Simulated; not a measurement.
## Electronic structure of ZrN (slab) in real space

Input file:

```
crystal:
  lattice:
    - [3.2489094157, 0.0, 0.0]
    - [0.0, 4.5946517586, 0.0]
    - [0.0, 0.0, 21.4978188314]
  atoms:
    - { symbol: Zr, position: [0.5, 0.5, 0.3488726023] }
    - { symbol: "N", position: [0.5, 0.0, 0.3488726023] }
    - { symbol: Zr, position: [0.0, 0.0, 0.4244363012] }
    - { symbol: "N", position: [0.0, 0.5, 0.4244363012] }
    - { symbol: Zr, position: [0.5, 0.5, 0.5] }
    - { symbol: "N", position: [0.5, 0.0, 0.5] }
    - { symbol: Zr, position: [0.0, 0.0, 0.5755636988] }
    - { symbol: "N", position: [0.0, 0.5, 0.5755636988] }
    - { symbol: Zr, position: [0.5, 0.5, 0.6511273977] }
    - { symbol: "N", position: [0.5, 0.0, 0.6511273977] }
basis:
  ecutwfc: 420
kpoints:
  mp_grid: { grid: [11, 8, 1] }
hamiltonian:
  xc: pbe
scf:
  occupations: { method: gaussian, width: 0.1 }
output:
  forces: true
  stress: true
  eigenvalues: true
  write_density: true
  write_potential: true
  elf: true
  volumetric_format: npy
efield:
  axis: 3
  dipole_correction: true
  ramp_width: 0.04
```

Run with:

```sh
dft run input.yaml --threads 1 --pin off --max-ram 2560MiB --backend cpu --events-out ev --progress --plain --runs-dir out
```

Changed on purpose from its base cell (repeats removed: 2); not relaxed (largest force 1.6 eV/Å); computed without spin polarisation.

Level of theory: DFT PBE, scalar-relativistic, plane waves, PAW.

In a PAW calculation such maps are meaningful between the atoms, not at the nuclei.

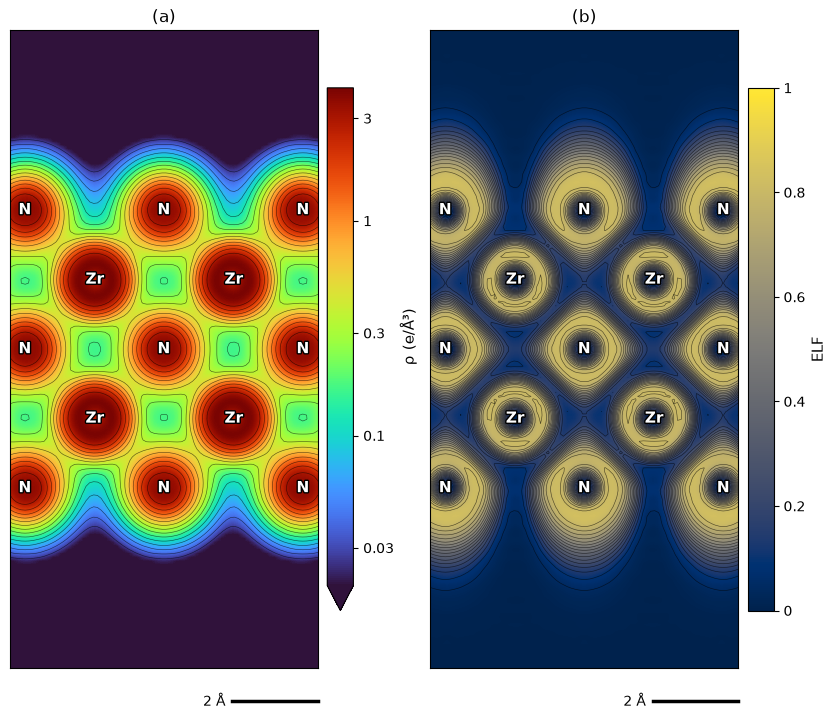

Figure 1. (a) valence electron density; (b) electron localisation function on the (010) plane of the calculation cell, a cut from vacuum to vacuum.

> Describe what can be read from this map.

- Atoms in the plane: N and Zr.
- Zr–N (2.30 Å): ρ at the midpoint is about 0.47 e/Å³; the ELF peaks at about 0.80 in the valence shell of N, 0.7 Å from its nucleus, and drops to about 0.20 between the two atoms (no localised pair shows between them).
- The density dies away to nearly zero in the vacuum.
- The features right at Zr lie inside the PAW spheres, where the map follows smoothed inner orbitals and isn't to be read closely.

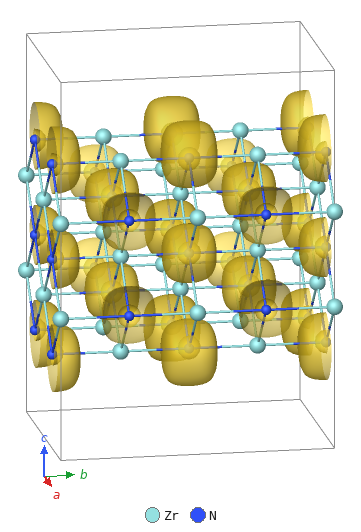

Figure 2. Isosurface of the electron localisation function at 0.6 (yellow), seen slightly off an axis. Only the valence region is drawn (cores and ρ < 0.01 e/Å³ removed). Sticks mark near contacts.

> Where are the electrons localised?

At this value the surface marks out five regions wrapped around N (the valence shell of each), counted in one cell of 10 atoms. Counts are for one cell; the picture repeats the cell along the surface.

> Does the calculation make it a metal, or give it a gap?

It has no gap at the Fermi level at this level of theory.

Time and hardware: the PBE single point behind this (10 atoms in its input) needed 23 s of wall time on one thread of virtual AMD Turin (Zen 5), with a peak memory of 0.71 GiB. The host was shared, so the time is rough. The program was a development build.
